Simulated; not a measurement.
```
Cu O
1.0
     0.00000    4.33211    0.00000
     4.33211    0.00000    0.00000
     0.00000   -4.33211   -4.33211
Cu O
4 2
Direct
  0.05869 0.94122 0.74995
  0.05869 0.05878 0.24995
  0.44131 0.55869 0.75005
  0.44131 0.44131 0.25005
  0.00000 0.71868 0.00000
  0.00000 0.28132 0.50000
```

Space group Pc; not relaxed (largest force 1.6 eV/Å); computed without spin polarisation; Hubbard U of 4 eV on Cu d only; PAW files of the earlier set (soft_1).

These are results of DFT PBE+U, scalar-relativistic, plane waves, PAW, not measurements.

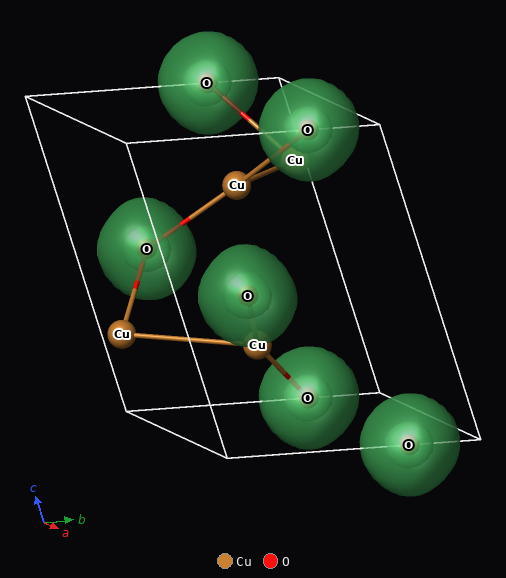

Cu2O. Isosurface of the electron localisation function at 0.7 (green), seen slightly off an axis. Only the valence region is drawn (cores and ρ < 0.01 e/Å³ removed). Sticks mark near contacts.

In a PAW calculation such maps are meaningful between the atoms, not at the nuclei.

> What do the ELF domains correspond to?

The ELF exceeds this value in two regions wrapped around O (the valence shell of each), counted in one cell of 6 atoms. Regions shared between cells count once. Profiles from the grid: Cu–O (1.82 Å): the ELF peaks at about 0.80 in the valence shell of O, 0.6 Å from its nucleus, and is about 0.25 at the midpoint: no shared electron pair shows on this line. Cu–Cu (2.34 Å): the ELF is about 0.20 at the midpoint: no shared electron pair shows on this line.

The PBE+U single point behind this (6 atoms in its input) took 40 s (wall time) on 4 threads of Arm Neoverse N1, with a peak memory of 0.77 GiB. The command was `dft run input.yaml --threads 4 --pin off --max-ram 8192MiB --backend cpu --events-out ev --progress --plain --runs-dir out`. The host was shared, so the time is rough. The program was a development build.
